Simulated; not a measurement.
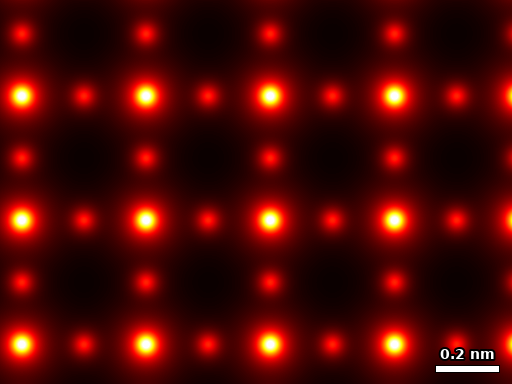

Map of the projected electrostatic potential of a crystal. Computed as the sum of neutral-atom potentials (tabulated electron scattering factors, B = 0.5 Å²) projected along the beam and smoothed by 0.25 Å; brighter is more positive. The display is stretched by a gamma of 0.7; percentages refer to the linear signal.

> What two-dimensional lattice does the image show, and how large is its cell?

The pattern repeats on a square net with a repeat of 4.0 Å.

> What is the plane group of the image?

p4mm: fourfold points with mirror lines through them along the axes and the diagonals.

> How many columns does the smallest repeating cell hold, and how many levels of brightness?

3 columns in the primitive cell of 16.2 Å², with 2 levels of brightness (about 100, 25 % of the brightest, counted from the darkest point).

The crystal is ZrVF₆ (Fm-3m, No. 225) seen along [001]. Atomic positions: the end point of a relaxation with the program, DFT, PAW plane waves, r2scan.

Run time: the run behind this (8 atoms in its input) needed 2.5 min (wall time) on 2 threads (processor not recorded). Launch command: `dft run input.yaml --threads 2 --pin off --max-ram 2560MiB --backend cpu --events-out ev --progress --plain --runs-dir out`. The program was a development build.
